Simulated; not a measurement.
# Sn4Au: from the listed structure to its properties, part 3 of 4

The task, for Sn4Au: relax cell and atoms, compute bands, density of states and charges and compare with the cell as listed.

DFT PBE, scalar-relativistic, plane waves, PAW.

### 4 Changed: occupations.method fermi_dirac, occupations.width 0.025

Input file input.yaml:

```yaml
crystal:
  lattice:
    - [6.6096941476, 0.0, 0.0]
    - [0.0, 3.3298215248, 5.9977248898]
    - [0.0, -3.3298215248, 5.9977248898]
  atoms:
    - { symbol: Sn, position: [0.1660176124, 0.457547135, 0.7857360733] }
    - { symbol: Sn, position: [0.8339823876, 0.7857360733, 0.457547135] }
    - { symbol: Sn, position: [0.3339823876, 0.957547135, 0.2857360733] }
    - { symbol: Sn, position: [0.6660176124, 0.2857360733, 0.957547135] }
    - { symbol: Sn, position: [0.3339063115, 0.0264084244, 0.6980748663] }
    - { symbol: Sn, position: [0.6660936885, 0.6980748663, 0.0264084244] }
    - { symbol: Sn, position: [0.1660936885, 0.5264084244, 0.1980748663] }
    - { symbol: Sn, position: [0.8339063115, 0.1980748663, 0.5264084244] }
    - { symbol: Au, position: [0.0, -0.007966499, -0.007966499] }
    - { symbol: Au, position: [0.5, 0.492033501, 0.492033501] }
basis:
  ecutwfc: 420
kpoints:
  mp_grid: { grid: [6, 6, 6] }
hamiltonian:
  xc: pbe
scf:
  occupations: { method: fermi_dirac, width: 0.025 }
output:
  forces: true
  eigenvalues: true
  stress: true
```

On the command line:

```sh
$ dft run input.yaml --threads 2 --pin off --max-ram 5120MiB --backend cpu --events-out ev --progress --plain --runs-dir out
```

The log of the run, cut to the lines that bear on the results:

```text
Warning: RAYON_NUM_THREADS=2 ignored (pool sized by the plan → 2); use --threads N
[...]
Pseudopotentials: kind: paw
Pseudopotential: Sn, paw, valence charge 14, recommended cutoff 420 eV (normal), Sn.paw
Pseudopotential: Au, paw, valence charge 19, recommended cutoff 420 eV (normal), Au.paw
Functional definition: PBE
[...]
Crystal: 10 atoms, lattice volume = 264.009 Å³
[...]
  atom   5  Sn    -0.00039645    -0.00060224    -0.00553716
  atom   6  Sn     0.00039645     0.00060224    -0.00553716
  atom   7  Sn     0.00039645    -0.00060224    -0.00553716
  atom   8  Sn    -0.00039645     0.00060224    -0.00553716
[...]
--- Stress (GPa, compression-positive) ---
       -0.031694       0.000000       0.000000
        0.000000      -0.016923       0.000000
        0.000000       0.000000       0.005217
  P = ⅓ Tr σ = -0.0145 GPa (-0.145 kbar)
--- Band table (eV; the first three rows and the last of 52) ---
[...]
```

Run time: 59 s. Hardware: 2 threads of Arm Neoverse V2, shared host; peak memory 1.1 GiB.

| run | ending | energy change | pressure (GPa) | gap (eV) | force (eV/Å) | cycles | time |
| --- | --- | --- | --- | --- | --- | --- | --- |
| step 3 | converged | 0 | 0.0 | 0.00 | 0.00 | - | 6.1 min |
| variant | converged | +0.1 meV/atom (σ→0) | 0.0 | 0.00 | 0.01 | 7 | 59 s |

Changing the smearing leaves the energy as it was (+0.1 meV/atom).

### 5 Bands, states and charges

Input file input.yaml:

```yaml
crystal:
  lattice:
    - [6.6096941476, 0.0, 0.0]
    - [0.0, 3.3298215248, 5.9977248898]
    - [0.0, -3.3298215248, 5.9977248898]
  atoms:
    - { symbol: Sn, position: [0.1660176124, 0.457547135, 0.7857360733] }
    - { symbol: Sn, position: [0.8339823876, 0.7857360733, 0.457547135] }
    - { symbol: Sn, position: [0.3339823876, 0.957547135, 0.2857360733] }
    - { symbol: Sn, position: [0.6660176124, 0.2857360733, 0.957547135] }
    - { symbol: Sn, position: [0.3339063115, 0.0264084244, 0.6980748663] }
    - { symbol: Sn, position: [0.6660936885, 0.6980748663, 0.0264084244] }
    - { symbol: Sn, position: [0.1660936885, 0.5264084244, 0.1980748663] }
    - { symbol: Sn, position: [0.8339063115, 0.1980748663, 0.5264084244] }
    - { symbol: Au, position: [0.0, -0.007966499, -0.007966499] }
    - { symbol: Au, position: [0.5, 0.492033501, 0.492033501] }
basis:
  ecutwfc: 420
kpoints:
  mp_grid: { grid: [6, 6, 6] }
  band_path:
    path:
      - [[0.0, 0.0, 0.0], [0.0, 0.5, 0.5], [0.0, 0.67294358, 0.32705642]]
      - [[0.0, 0.32705642, -0.32705642], [0.0, 0.0, 0.0], [0.5, 0.0, 0.0], [0.5, 0.32705642, -0.32705642]]
      - [[0.5, 0.67294358, 0.32705642], [0.5, 0.5, 0.5], [0.0, 0.5, 0.5]]
      - [[0.0, 0.0, 0.0], [0.0, 0.5, 0.0], [0.5, 0.5, 0.0], [0.5, 0.0, 0.0], [0.5, 0.5, 0.5]]
    npoints: 14
hamiltonian:
  xc: pbe
scf:
  occupations: { method: gaussian, width: 0.1 }
  n_extra_bands: 25
output:
  forces: true
  stress: true
  eigenvalues: true
  populations: true
  dos: { projected: true, de: 0.02, nscf_kmesh: { grid: [9, 9, 9] } }
  bader: true
  write_density: true
  write_potential: true
  elf: true
  volumetric_format: npy
```

On the command line:

```sh
$ dft run input.yaml --threads 2 --pin off --max-ram 5120MiB --backend cpu --events-out ev --progress --plain --runs-dir out
```

The log of the run:

```text
Warning: RAYON_NUM_THREADS=2 ignored (pool sized by the plan → 2); use --threads N
scf.n_extra_bands = 25 over 75 filled bands (N_el = 150.0): the run solves 100 bands
[... 9 set-up lines as earlier in the session ...]
Crystal: 10 atoms, lattice volume = 264.009 Å³
Basis set: ecut = 420 eV, 5153 PW (Γ), exchange–correlation on 90×96×96 points (8 copies of the dense FFT grid, shifted against one another)
Bands: 100, of which v1, the nominal top of the filled ones, is band 75 counted from 1 (74 counted from 0)
[... 1 set-up line as earlier in the session ...]
Space group: Aea2 (ITA 41), of the structure as read, at distance tolerance 6.4e-5 Å
k-points: 52 of 216 (time reversal used)
[... 8 set-up lines as earlier in the session ...]
SCF iter   1: F=—  HF=-74493.088090 eV  |F-HF|=—  |Δ(HF+E_count)|=         —  Δρ=1.51e-3  dr2=4.83e-3  ethr=1.77e-3  ⟨swp⟩=5.8  Hψ=20490  notcnv=0  defer=405
preconditioner: auto → Kerker (q_TF=auto, 2.483 Å⁻¹)  [metal: Δε(μ)=0.016 eV  Ē_g=19.228 eV  σ=0.100 eV  W_gap=0.09  n_scr=70 (ndim 8)  ℏωp=26.5 eV  f_vac=0.000  D(μ)=5.54/eV (n_scr^D=28)]
SCF iter   2: F=—  HF=-74493.089234 eV  |F-HF|=—  |Δ(HF+E_count)|=   1.14e-3  Δρ=8.82e-4  dr2=1.46e-3  ethr=3.22e-6  ⟨swp⟩=3.0  Hψ=10999  notcnv=0  defer=427
SCF iter   3: F=—  HF=-74493.089829 eV  |F-HF|=—  |Δ(HF+E_count)|=   5.95e-4  Δρ=2.77e-4  dr2=2.22e-4  ethr=9.73e-7  ⟨swp⟩=2.0  Hψ=5684  notcnv=0  defer=427
SCF iter   4: F=—  HF=-74493.089858 eV  |F-HF|=—  |Δ(HF+E_count)|=   2.91e-5  Δρ=7.21e-5  dr2=1.87e-5  ethr=1.48e-7  ⟨swp⟩=2.0  Hψ=5685  notcnv=0  defer=427
SCF iter   5: F=—  HF=-74493.089799 eV  |F-HF|=—  |Δ(HF+E_count)|=   5.91e-5  Δρ=2.33e-5  dr2=2.63e-6  ethr=1.24e-8  ⟨swp⟩=2.1  Hψ=5209  notcnv=0  defer=427
SCF iter   6: F=—  HF=-74493.089799 eV  |F-HF|=—  |Δ(HF+E_count)|=   2.17e-7  Δρ=6.35e-6  dr2=1.19e-7  ethr=1.75e-9  ⟨swp⟩=2.0  Hψ=7773  notcnv=0  defer=427
SCF iter   7: F=-74493.089799 eV  HF=-74493.089799 eV  |F-HF|=4.95e-9  |Δ(HF+E_count)|=   1.36e-8  Δρ=2.09e-6  dr2=2.21e-8  ethr=6.67e-11  ⟨swp⟩=17.9  Hψ=39434  notcnv=0
SCF 1 converged in 7 iterations: F = -74493.089799 eV  dr2 = 2.21e-8
NSCF: frozen V_eff on 158 k-points
NSCF: frozen V_eff on 125 k-points
SCF converged after 7 iterations
Free energy (F): -74493.089799 eV
Harris-Foulkes:  -74493.089799 eV  (|F-HF|=4.95e-9)
Internal energy: -74493.062055 eV  (E = F + TS)
E sigma→0 (E₀):  -74493.075927 eV
Entropy (-TS):   -0.027743 eV (-2.774 meV/atom)
Fermi energy:    11.495750 eV
--- Per-component energies (eV) ---
  E_band       = -1371.731722
  E_kinetic    = 2695.245745
  E_local      = -12370.515898  (includes V_loc(G=0)·N_el)
  E_nonlocal   = -116.645999
  E_hartree    = 6646.065612
  E_xc         = -3517.716196
  E_vxc        = -1319.678146  (∫ρ·V_xc dr)
  E_paw        = -52495.388207  (= ΣΔE_a)
  E_vpaw       = -3552.276423  (= ΣTr[D̂ρ^β])
  E_aug_tail   = 0.002858  (compensation charges beyond the density's cutoff)
  E_ewald      = -15334.109970
  E_smearing   = -0.027743  (= −TS)
  E_closure    = -0.000000  (closes the sum)
  Σ components = -74493.089799   (vs F -74493.089799, Δ=0.00e0)
--- Forces (eV/Å), atoms counted from 1 ---
  atom   1  Sn     0.00006178    -0.00222000     0.00261820
  atom   2  Sn    -0.00006178     0.00222000     0.00261820
  atom   3  Sn    -0.00006178    -0.00222000     0.00261820
  atom   4  Sn     0.00006178     0.00222000     0.00261820
  atom   5  Sn     0.00062223     0.00156451    -0.00120717
  atom   6  Sn    -0.00062223    -0.00156451    -0.00120717
  atom   7  Sn    -0.00062223     0.00156451    -0.00120717
  atom   8  Sn     0.00062223    -0.00156451    -0.00120717
  atom   9  Au     0.00000000     0.00000000    -0.00282204
  atom  10  Au     0.00000000    -0.00000000    -0.00282204
  max |Σ_I F_I| component: 4.51e-8 eV/Å
--- Stress (GPa, compression-positive) ---
       -0.024372       0.000000       0.000000
        0.000000      -0.040364       0.000000
        0.000000       0.000000       0.009920
  P = ⅓ Tr σ = -0.0183 GPa (-0.183 kbar)
--- Band table (eV; the first three rows and the last of 52) ---
  k-point 0: bands = ["-94.8450", "-94.8450", "-46.2830", "-46.2829", "-46.2780", "-46.2779", "-46.2243", "-46.2243", "-10.1470", "-10.1399", "-10.1213", "-10.1034", "-10.0983", "-10.0976", "-10.0947", "-10.0829", "-10.0787", "-10.0782", "-10.0781", "-10.0759", "-10.0599", "-10.0484", "-10.0422", "-10.0394", "-10.0367", "-10.0352", "-10.0340", "-10.0289", "-10.0262", "-10.0161", "-10.0062", "-10.0050", "-10.0037", "-10.0004", "-9.9918", "-9.9868", "-9.9864", "-9.9678", "-9.9637", "-9.9592", "-9.9577", "-9.9537", "-9.9533", "-9.9488", "-9.9341", "-9.9291", "-9.9071", "-9.8990", "0.6614", "3.7480", "4.0089", "4.1139", "4.1553", "4.7482", "4.8569", "5.2070", "5.7850", "5.8683", "6.2111", "6.2127", "6.3607", "6.5242", "6.5970", "6.8274", "7.0658", "7.3504", "7.5447", "8.5273", "8.6629", "9.2654", "9.2713", "9.4510", "10.2049", "10.4762", "10.5472", "10.6308", "11.1896", "11.3733", "11.8526", "14.3735", "14.5176", "15.2763", "15.6136", "15.8130", "16.0266", "16.1812", "16.2389", "16.8980", "17.1301", "17.2239", "17.7232", "17.7418", "18.3506", "18.9237", "19.1705", "19.2468", "19.9790", "20.0092", "20.0657", "20.1160"]
  k-point 1: bands = ["-94.8450", "-94.8450", "-46.2830", "-46.2829", "-46.2780", "-46.2779", "-46.2243", "-46.2243", "-10.1445", "-10.1373", "-10.1227", "-10.1117", "-10.1040", "-10.0969", "-10.0931", "-10.0824", "-10.0793", "-10.0754", "-10.0679", "-10.0647", "-10.0571", "-10.0509", "-10.0496", "-10.0443", "-10.0361", "-10.0358", "-10.0325", "-10.0242", "-10.0193", "-10.0179", "-10.0135", "-10.0064", "-10.0049", "-10.0012", "-9.9872", "-9.9852", "-9.9805", "-9.9793", "-9.9687", "-9.9668", "-9.9545", "-9.9519", "-9.9486", "-9.9439", "-9.9409", "-9.9234", "-9.9110", "-9.9012", "0.7905", "3.5935", "3.7981", "3.9738", "3.9987", "4.5582", "4.9323", "5.2228", "5.9880", "6.0111", "6.2939", "6.2954", "6.4805", "6.5701", "6.6006", "6.8569", "7.2394", "7.3761", "7.5451", "8.2241", "8.6600", "9.0515", "9.2813", "9.5586", "9.6932", "10.6327", "10.8574", "11.2867", "11.4037", "12.0812", "12.6003", "13.1630", "14.0374", "14.8721", "15.3335", "15.8258", "15.9289", "16.1687", "16.2693", "16.4319", "16.6354", "17.3102", "17.3374", "17.5466", "18.5338", "18.8382", "18.9107", "19.0399", "19.4146", "19.7108", "19.9674", "20.0106"]
  k-point 2: bands = ["-94.8450", "-94.8450", "-46.2830", "-46.2829", "-46.2780", "-46.2779", "-46.2243", "-46.2243", "-10.1395", "-10.1338", "-10.1255", "-10.1203", "-10.1023", "-10.0988", "-10.0961", "-10.0767", "-10.0753", "-10.0733", "-10.0667", "-10.0539", "-10.0537", "-10.0517", "-10.0438", "-10.0418", "-10.0383", "-10.0359", "-10.0335", "-10.0253", "-10.0217", "-10.0198", "-10.0115", "-10.0092", "-10.0049", "-9.9983", "-9.9965", "-9.9866", "-9.9823", "-9.9768", "-9.9731", "-9.9661", "-9.9589", "-9.9530", "-9.9457", "-9.9425", "-9.9399", "-9.9227", "-9.9149", "-9.9061", "1.1755", "2.6523", "3.7216", "3.7666", "4.0798", "4.5473", "4.9912", "5.2368", "5.9217", "6.2114", "6.3099", "6.5184", "6.5366", "6.6022", "6.6781", "6.8682", "7.2806", "7.2869", "7.7604", "8.2872", "8.7095", "8.9665", "9.1909", "9.2510", "10.4410", "10.9345", "11.0287", "11.6700", "12.3449", "12.5650", "12.9501", "13.1154", "14.1783", "14.4852", "14.7234", "14.8942", "15.1491", "15.5662", "15.6703", "15.9382", "16.2518", "16.4839", "16.6835", "17.0873", "17.8336", "18.4886", "18.7764", "18.9991", "19.3038", "19.7062", "19.9135", "20.0514"]
  k-point 51: bands = ["-94.8450", "-94.8450", "-46.2830", "-46.2830", "-46.2780", "-46.2780", "-46.2243", "-46.2243", "-10.1352", "-10.1352", "-10.1205", "-10.1205", "-10.0891", "-10.0891", "-10.0784", "-10.0784", "-10.0717", "-10.0717", "-10.0569", "-10.0569", "-10.0554", "-10.0554", "-10.0469", "-10.0469", "-10.0367", "-10.0367", "-10.0322", "-10.0322", "-10.0247", "-10.0247", "-10.0146", "-10.0146", "-10.0041", "-10.0041", "-9.9778", "-9.9778", "-9.9778", "-9.9778", "-9.9707", "-9.9707", "-9.9682", "-9.9682", "-9.9425", "-9.9425", "-9.9393", "-9.9393", "-9.9158", "-9.9158", "2.4232", "2.4232", "2.7202", "2.7202", "4.2233", "4.2233", "5.1177", "5.1177", "6.0350", "6.0350", "6.4213", "6.4213", "6.6269", "6.6269", "6.6812", "6.6812", "6.9580", "6.9580", "9.2769", "9.2769", "9.4102", "9.4102", "10.5009", "10.5009", "10.9254", "10.9254", "11.6270", "11.6270", "12.1445", "12.1445", "12.4379", "12.4379", "12.6581", "12.6581", "13.3564", "13.3564", "15.0011", "15.0011", "15.8186", "15.8186", "16.0399", "16.0399", "17.1415", "17.1415", "18.7357", "18.7357", "19.1381", "19.1381", "19.2979", "19.2979", "19.8494", "19.8494"]
--- Löwdin populations: 10 sites ---
  site symbol       q [e]
     0     Sn     14.0696
     1     Sn     14.0696
     2     Sn     14.0696
     3     Sn     14.0696
     4     Sn     14.0696
     5     Sn     14.0696
     6     Sn     14.0696
     7     Sn     14.0696
     8     Au     18.4589
     9     Au     18.4589
  spilling = 0.003504 (of n_electrons = 150.000000)
--- Bader charges: 10 sites ---
  site symbol  charge [e]  shift [e]
     0     Sn      0.2394     0.0000
     1     Sn      0.2394     0.0000
     2     Sn      0.2394     0.0000
     3     Sn      0.2394     0.0000
     4     Sn      0.2390     0.0000
     5     Sn      0.2390     0.0000
     6     Sn      0.2390     0.0000
     7     Sn      0.2390     0.0000
     8     Au     -0.9569     0.0000
     9     Au     -0.9569     0.0000
  estimated error of the sums over rays = 3.3e-4 e
```

Wall time 8.6 min (2 threads of Arm Neoverse V2, shared host); peak memory 2.4 GiB.

Site by site:

| atom | Löwdin electrons | Bader charge (e) | Bader volume (Å³) |
| --- | --- | --- | --- |
| Sn1 | 14.07 | +0.24 | 26.7 |
| Sn2 | 14.07 | +0.24 | 26.7 |
| Sn3 | 14.07 | +0.24 | 26.7 |
| Sn4 | 14.07 | +0.24 | 26.7 |
| Sn5 | 14.07 | +0.24 | 26.7 |
| Sn6 | 14.07 | +0.24 | 26.7 |
| Sn7 | 14.07 | +0.24 | 26.7 |
| Sn8 | 14.07 | +0.24 | 26.7 |
| Au9 | 18.46 | -0.96 | 25.3 |
| Au10 | 18.46 | -0.96 | 25.3 |

The Löwdin counts miss 0.53 of the 150 electrons, which the atomic orbitals do not span, so they are no charges.

From bands.tsv, the levels nearest the Fermi level at the path's corners, in eV from the Fermi level:

```
point  band 72  band 73  band 74  band 75  band 76  band 77  band 78  band 79
    Γ    -2.04    -1.29    -1.02    -0.95    -0.86    -0.31    -0.12     0.36
    Y    -1.93    -1.57    -0.64    -0.43     0.40     1.01     1.19     1.30
   C0    -1.09    -0.61    -0.21    -0.02     0.53     0.55     0.71     1.20
   Σ0    -1.09    -0.61    -0.21    -0.02     0.53     0.55     0.71     1.20
    Γ    -2.04    -1.29    -1.02    -0.95    -0.86    -0.31    -0.12     0.36
    Z    -3.12    -1.38    -1.38     1.92     1.92     2.35     2.35     2.45
   A0    -0.84    -0.49    -0.49    -0.09    -0.09     0.73     0.73     1.41
   E0    -0.84    -0.49    -0.49    -0.09    -0.09     0.73     0.73     1.41
    T    -0.99    -0.57    -0.57     0.13     0.13     0.65     0.65     0.94
    Y    -1.93    -1.57    -0.64    -0.43     0.40     1.01     1.19     1.30
    Γ    -2.04    -1.29    -1.02    -0.95    -0.86    -0.31    -0.12     0.36
    S    -1.94    -1.31    -1.31     0.61     0.61     1.01     1.01     1.93
    R    -1.15    -0.65    -0.65    -0.19    -0.19     0.51     0.51     0.81
    Z    -3.12    -1.38    -1.38     1.92     1.92     2.35     2.35     2.45
    T    -0.99    -0.57    -0.57     0.13     0.13     0.65     0.65     0.94
```

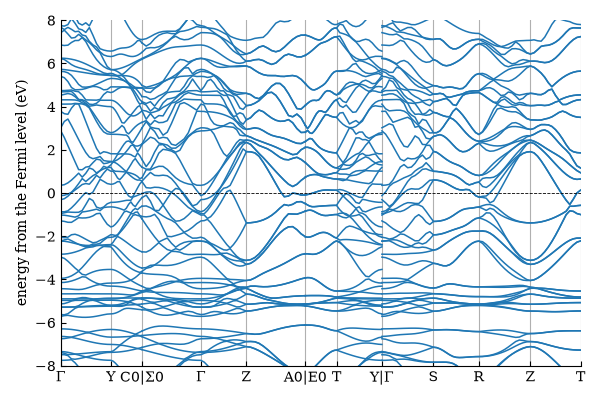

Bands along the path. Deeper bands lie below the window drawn.

Counts of states by energy window (eV from the Fermi level), total and by projection:

```
from  to  total  Sn 5s  Sn 5p  Au 5d
  -8  -7   5.07   3.18   1.00   0.70
  -7  -6   4.89   2.55   0.67   1.58
  -6  -5   9.05   0.18   1.53   7.11
  -5  -4  10.84   1.13   1.61   7.71
  -4  -3   3.45   0.75   1.47   0.93
  -3  -2   5.13   0.66   3.72   0.51
  -2  -1   4.72   0.63   3.63   0.24
  -1   0   4.80   0.66   3.66   0.21
   0   1   4.56   0.71   3.32   0.20
   1   2   5.73   0.65   4.25   0.21
   2   3   5.41   0.40   4.08   0.14
   3   4   6.66   0.29   5.04   0.11
   4   5   6.93   0.17   5.12   0.07
   5   6   5.42   0.07   3.55   0.04
```

Below -8 eV lie 102 or so more states.

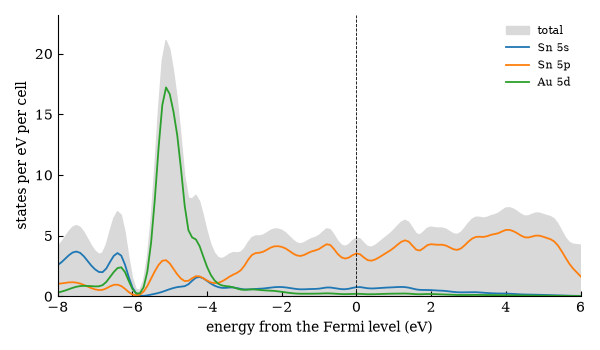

Total and projected density of states, smoothed over about 0.40 eV.

The maps below are laid out on this run's own conventional cell (a, b, c = 6.660, 11.995, 6.610 Å).

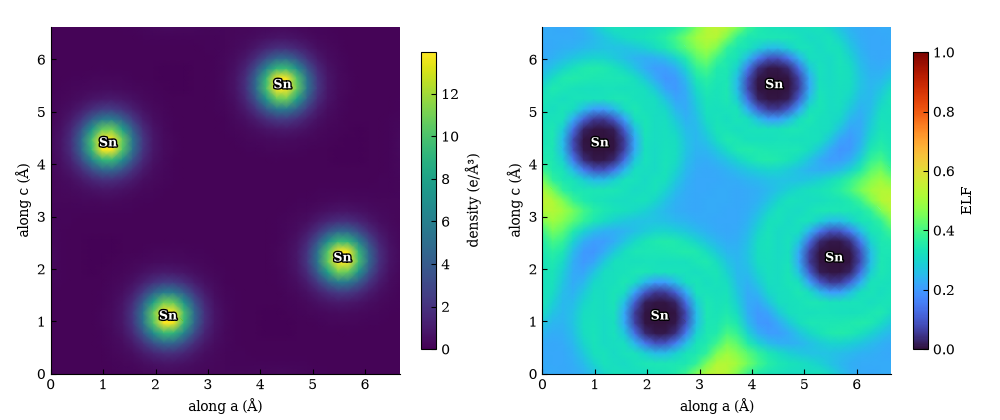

Density (left) and ELF (right) in a lattice plane of the grid's cell (edges 6.66 and 6.61 Å, at 0.122 of the third edge), which holds Sn. Only atoms in the plane are labelled. Both are smooth fields of the valence electrons: close to the nuclei they are not physical.

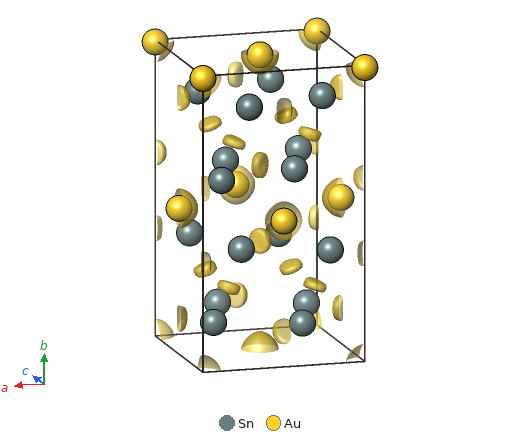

Surface of ELF = 0.49, drawn in one cell.

Outside the cores ELF peaks at 0.55 on the Sn–Sn line, 1.6 Å from Sn.

[end of part 3 of 4]
